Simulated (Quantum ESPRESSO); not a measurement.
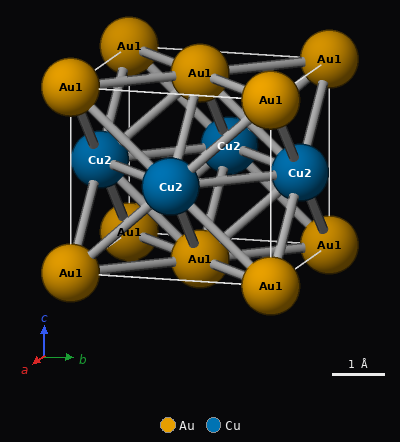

Figure 1. The structure as given in the input (ball-and-stick view of the cell 2 times as large as that of the calculation, set on its symmetry axes, seen slightly off an axis; atoms are numbered from 1 in the order of the input). An atom can appear more than once, as a periodic image.

**Geometry relaxation, with input and output: CuAu (part 1 of 2)**

The run: geometry relaxation of CuAu (2 atoms in the cell). Method and program: Kohn-Sham DFT of a periodic cell, PBEsol, GBRV 1.5 PBEsol, no spin polarisation (Quantum ESPRESSO 7.5).

The structure derives from an entry of the Crystallography Open Database.

### The program's output
```
This program is part of the open-source Quantum ESPRESSO suite
     for quantum simulation of materials; please cite
         "P. Giannozzi et al., J. Phys.:Condens. Matter 21 395502 (2009);
         "P. Giannozzi et al., J. Phys.:Condens. Matter 29 465901 (2017);
         "P. Giannozzi et al., J. Chem. Phys. 152 154105 (2020);
          URL
     in publications or presentations arising from this work. More details at

     Message from routine setup:
     using ibrav=0 with symmetry is DISCOURAGED, use correct ibrav instead

     K-points division:     npool     =       2
     Subspace diagonalization in iterative solution of the eigenvalue problem:
     a serial algorithm will be used

     G-vector sticks info
     --------------------
     sticks:   dense  smooth     PW     G-vecs:    dense   smooth      PW
     Sum         997     503    159                31439    11127    1953

     Using Slab Decomposition

     bravais-lattice index     =            0
     lattice parameter (alat)  =       5.3126  a.u.
     unit-cell volume          =     196.3833 (a.u.)^3
     number of atoms/cell      =            2
     number of atomic types    =            2
     number of electrons       =        30.00
     number of Kohn-Sham states=           22
     kinetic-energy cutoff     =      56.0000  Ry
     charge density cutoff     =     448.0000  Ry
     scf convergence threshold =      4.0E-10
     mixing beta               =       0.5000
     number of iterations used =            8  plain     mixing
     energy convergence thresh.=      1.0E-05
     force convergence thresh. =      4.0E-04
     Exchange-correlation= SLA  PW   PSX  PSC
                           (   1   4  10   8   0   0   0)
     nstep                     =           40

     celldm(1)=   5.312609  celldm(2)=   0.000000  celldm(3)=   0.000000
     celldm(4)=   0.000000  celldm(5)=   0.000000  celldm(6)=   0.000000

     crystal axes: (cart. coord. in units of alat)
               a(1) = (   0.999800  -0.019996   0.000000 )
               a(2) = (  -0.019996   0.999800   0.000000 )
               a(3) = (   0.000000   0.000000   1.310776 )

     reciprocal axes: (cart. coord. in units 2 pi/alat)
               b(1) = (  1.000600  0.020012 -0.000000 )
               b(2) = (  0.020012  1.000600 -0.000000 )
               b(3) = ( -0.000000 -0.000000  0.762907 )

     PseudoPot. # 1 for Au read from file:
     au_pbesol_v1.uspp.F.UPF
     Pseudo is Ultrasoft + core correction, Zval = 11.0
     Generated by new atomic code, or converted to UPF format
     Using radial grid of  985 points,  7 beta functions with:
                l(1) =   0
                l(2) =   0
                l(3) =   1
                l(4) =   1
                l(5) =   2
                l(6) =   2
                l(7) =   3
     Q(r) pseudized with  6 coefficients,  rinner =    1.900   1.900   1.900
                                                       1.900   1.900   1.900
                                                       1.900

     PseudoPot. # 2 for Cu read from file:
     cu_pbesol_v1.2.uspp.F.UPF
     Pseudo is Ultrasoft + core correction, Zval = 19.0
     Generated by new atomic code, or converted to UPF format
     Using radial grid of  867 points,  6 beta functions with:
                l(1) =   0
                l(2) =   0
                l(3) =   1
                l(4) =   1
                l(5) =   2
                l(6) =   2
     Q(r) pseudized with  8 coefficients,  rinner =    1.150   1.150   1.150
                                                       1.150   1.150

     atomic species   valence    mass     pseudopotential
     Au               11.00   196.96660     Au( 1.00)
     Cu               19.00    63.54600     Cu( 1.00)

      8 Sym. Ops., with inversion, found

   Cartesian axes

     site n.     atom                  positions (alat units)
         1        Au     tau(   1) = (   0.0000000   0.0000000   0.0000000  )
         2        Cu     tau(   2) = (   0.4899020   0.4899020   0.6553881  )

     number of k points=    39  Fermi-Dirac smearing, width (Ry)=  0.0037
                       cart. coord. in units 2pi/alat
        k(    1) = (   0.0000000   0.0000000   0.0000000), wk =   0.0111111
        k(    2) = (   0.0000000   0.0000000   0.1525814), wk =   0.0222222
        k(    3) = (   0.0000000   0.0000000   0.3051627), wk =   0.0222222
        k(    4) = (   0.0033353   0.1667667   0.0000000), wk =   0.0444444
        k(    5) = (   0.0033353   0.1667667   0.1525814), wk =   0.0888889
        k(    6) = (   0.0033353   0.1667667   0.3051627), wk =   0.0888889
        k(    7) = (   0.0066707   0.3335334   0.0000000), wk =   0.0444444
        k(    8) = (   0.0066707   0.3335334   0.1525814), wk =   0.0888889
        k(    9) = (   0.0066707   0.3335334   0.3051627), wk =   0.0888889
        k(   10) = (  -0.0100060  -0.5003001   0.0000000), wk =   0.0222222
        k(   11) = (  -0.0100060  -0.5003001   0.1525814), wk =   0.0444444
        k(   12) = (  -0.0100060  -0.5003001   0.3051627), wk =   0.0444444
        k(   13) = (   0.1701020   0.1701020   0.0000000), wk =   0.0222222
        k(   14) = (   0.1701020   0.1701020   0.1525814), wk =   0.0444444
        k(   15) = (   0.1701020   0.1701020   0.3051627), wk =   0.0444444
        k(   16) = (   0.1734374   0.3368687   0.0000000), wk =   0.0444444
        k(   17) = (   0.1734374   0.3368687   0.1525814), wk =   0.0888889
        k(   18) = (   0.1734374   0.3368687   0.3051627), wk =   0.0888889
        k(   19) = (   0.1567607  -0.4969648   0.0000000), wk =   0.0444444
        k(   20) = (   0.1567607  -0.4969648   0.1525814), wk =   0.0888889
        k(   21) = (   0.1567607  -0.4969648   0.3051627), wk =   0.0888889
        k(   22) = (   0.1600960  -0.3301981   0.0000000), wk =   0.0444444
        k(   23) = (   0.1600960  -0.3301981   0.1525814), wk =   0.0888889
        k(   24) = (   0.1600960  -0.3301981   0.3051627), wk =   0.0888889
        k(   25) = (   0.1634314  -0.1634314   0.0000000), wk =   0.0222222
        k(   26) = (   0.1634314  -0.1634314   0.1525814), wk =   0.0444444
        k(   27) = (   0.1634314  -0.1634314   0.3051627), wk =   0.0444444
        k(   28) = (   0.3402041   0.3402041   0.0000000), wk =   0.0222222
        k(   29) = (   0.3402041   0.3402041   0.1525814), wk =   0.0444444
        k(   30) = (   0.3402041   0.3402041   0.3051627), wk =   0.0444444
        k(   31) = (   0.3235274  -0.4936294   0.0000000), wk =   0.0444444
        k(   32) = (   0.3235274  -0.4936294   0.1525814), wk =   0.0888889
        k(   33) = (   0.3235274  -0.4936294   0.3051627), wk =   0.0888889
        k(   34) = (   0.3268627  -0.3268627   0.0000000), wk =   0.0222222
        k(   35) = (   0.3268627  -0.3268627   0.1525814), wk =   0.0444444
        k(   36) = (   0.3268627  -0.3268627   0.3051627), wk =   0.0444444
        k(   37) = (  -0.5103061  -0.5103061   0.0000000), wk =   0.0111111
        k(   38) = (  -0.5103061  -0.5103061   0.1525814), wk =   0.0222222
        k(   39) = (  -0.5103061  -0.5103061   0.3051627), wk =   0.0222222

     Dense  grid:    31439 G-vectors     FFT dimensions: (  36,  36,  48)

     Smooth grid:    11127 G-vectors     FFT dimensions: (  25,  25,  36)

     Check: negative core charge=   -0.000002

     Initial potential from superposition of free atoms

     starting charge      28.9999, renormalised to      30.0000
     Starting wfcs are   22 randomized atomic wfcs

     Self-consistent Calculation

     iteration #  1     ecut=    56.00 Ry     beta= 0.50
     Davidson diagonalization with overlap
     ethr =  1.00E-02,  avg # of iterations =  4.7

     total energy              =    -517.76420498 Ry
     estimated scf accuracy    <       1.29911097 Ry

     iteration #  2     ecut=    56.00 Ry     beta= 0.50
     Davidson diagonalization with overlap
     ethr =  4.33E-03,  avg # of iterations =  2.0

     total energy              =    -518.19172958 Ry
     estimated scf accuracy    <       0.43127672 Ry

     iteration #  3     ecut=    56.00 Ry     beta= 0.50
     Davidson diagonalization with overlap
     ethr =  1.44E-03,  avg # of iterations =  1.8

     total energy              =    -518.25474082 Ry
     estimated scf accuracy    <       0.08039608 Ry

     iteration #  4     ecut=    56.00 Ry     beta= 0.50
     Davidson diagonalization with overlap
     ethr =  2.68E-04,  avg # of iterations =  2.4

     total energy              =    -518.26642270 Ry
     estimated scf accuracy    <       0.00668037 Ry

     iteration #  5     ecut=    56.00 Ry     beta= 0.50
     Davidson diagonalization with overlap
     ethr =  2.23E-05,  avg # of iterations =  3.6

     total energy              =    -518.26795843 Ry
     estimated scf accuracy    <       0.00149007 Ry

     iteration #  6     ecut=    56.00 Ry     beta= 0.50
     Davidson diagonalization with overlap
     ethr =  4.97E-06,  avg # of iterations =  4.0

     total energy              =    -518.26831091 Ry
     estimated scf accuracy    <       0.00007188 Ry

     iteration #  7     ecut=    56.00 Ry     beta= 0.50
     Davidson diagonalization with overlap
     ethr =  2.40E-07,  avg # of iterations =  3.2

     total energy              =    -518.26833057 Ry
     estimated scf accuracy    <       0.00000053 Ry

     iteration #  8     ecut=    56.00 Ry     beta= 0.50
     Davidson diagonalization with overlap
     ethr =  1.76E-09,  avg # of iterations =  5.9

     total energy              =    -518.26833193 Ry
     estimated scf accuracy    <       0.00000018 Ry

     iteration #  9     ecut=    56.00 Ry     beta= 0.50
     Davidson diagonalization with overlap
     ethr =  6.12E-10,  avg # of iterations =  2.1

     total energy              =    -518.26833198 Ry
     estimated scf accuracy    <       0.00000002 Ry

     iteration # 10     ecut=    56.00 Ry     beta= 0.50
     Davidson diagonalization with overlap
     ethr =  5.49E-11,  avg # of iterations =  2.3

     total energy              =    -518.26833199 Ry
     estimated scf accuracy    <          1.2E-09 Ry

     iteration # 11     ecut=    56.00 Ry     beta= 0.50
     Davidson diagonalization with overlap
     ethr =  3.91E-12,  avg # of iterations =  3.6

     End of self-consistent calculation

          k = 0.0000 0.0000 0.0000 (  1393 PWs)   bands (ev):

   -96.3211 -53.8796 -53.8686 -53.8641   5.7378   8.9550   9.1156  11.3800
    11.6555  12.5388  12.7811  13.4880  13.9119  14.0455  14.2434  17.6068
    23.5863  25.5392  25.5580  32.3493  32.4281  33.0747

          k = 0.0000 0.0000 0.1526 (  1401 PWs)   bands (ev):

   -96.3211 -53.8798 -53.8686 -53.8641   6.2130   9.0369   9.2686  11.4920
    11.7275  12.6113  12.6566  13.3452  13.8003  13.8292  13.9241  15.3488
    26.4489  26.4979  26.6028  30.9835  32.2054  34.9051

          k = 0.0000 0.0000 0.3052 (  1390 PWs)   bands (ev):

   -96.3211 -53.8801 -53.8687 -53.8641   7.3094   9.1818   9.5624  11.7409
    11.8824  12.3367  12.4432  12.7680  13.3410  13.3707  13.3869  13.6719
    28.7677  28.9601  30.1196  30.5633  31.9657  32.2362

          k = 0.0033 0.1668 0.0000 (  1403 PWs)   bands (ev):

   -96.3209 -53.8792 -53.8717 -53.8652   6.3657   9.2082   9.5329  11.1131
    11.6859  12.2761  12.8594  13.4275  13.4751  13.6835  14.0160  19.1981
    21.9350  24.1369  26.6072  31.4433  32.9273  34.6966

          k = 0.0033 0.1668 0.1526 (  1390 PWs)   bands (ev):

   -96.3208 -53.8794 -53.8717 -53.8652   6.8157   9.2818   9.6793  11.1108
    11.6610  12.3326  12.8076  13.1161  13.3792  13.4985  14.0436  16.7797
    22.8843  27.1205  27.4202  29.7665  32.5328  34.0101

          k = 0.0033 0.1668 0.3052 (  1390 PWs)   bands (ev):

   -96.3208 -53.8797 -53.8717 -53.8652   7.8589   9.4112   9.7349  11.3380
    11.7202  12.2014  12.3248  12.7372  13.3588  13.5506  13.8674  14.2320
    24.8243  27.2208  29.5862  30.7242  32.5693  32.7188

          k = 0.0067 0.3335 0.0000 (  1395 PWs)   bands (ev):

   -96.3203 -53.8803 -53.8786 -53.8651   7.8816   9.7090  10.3777  10.5969
    11.7434  12.0278  12.7735  12.7763  13.3498  13.6717  13.7912  17.9658
    22.2332  24.2729  28.7841  29.3362  29.9738  32.8752

          k = 0.0067 0.3335 0.1526 (  1396 PWs)   bands (ev):

   -96.3203 -53.8803 -53.8787 -53.8651   8.1263   9.5143  10.4600  11.0303
    11.5401  11.9464  12.7275  12.8548  13.4090  13.6946  13.9210  18.1502
    19.3575  25.7194  28.2428  29.7389  31.9917  33.4465

          k = 0.0067 0.3335 0.3052 (  1385 PWs)   bands (ev):

   -96.3203 -53.8802 -53.8789 -53.8651   8.5820   9.0554  11.2837  11.3705
    11.5657  11.6521  12.7317  12.9797  13.6723  13.7845  14.0311  15.3445
    20.4351  22.8509  30.7989  31.6831  32.4574  33.4830

          k =-0.0100-0.5003 0.0000 (  1390 PWs)   bands (ev):

   -96.3200 -53.8848 -53.8783 -53.8649   8.8312  10.0285  10.2233  11.0222
    11.4829  12.2905  12.5695  12.6352  13.2167  13.4229  14.7403  15.4066
    24.9620  25.0743  26.8511  26.8800  31.3486  32.9518

          k =-0.0100-0.5003 0.1526 (  1392 PWs)   bands (ev):

   -96.3200 -53.8848 -53.8783 -53.8648   8.8841   9.2742  10.5652  11.3225
    11.9116  12.1197  12.7389  12.7527  13.6030  13.6484  14.7336  15.3365
    21.4887  22.4601  29.8113  31.0879  31.4691  32.3111
```

Time and hardware: the PBEsol relaxation behind this (2 atoms in its input) needed 18 s of wall time on 2 MPI ranks of Intel Xeon at 2.7 GHz. Command: `OMP_NUM_THREADS=1 mpirun -n 2 pw.x -nk 2 -in pw.in > pw.out`. The host was shared with other jobs.
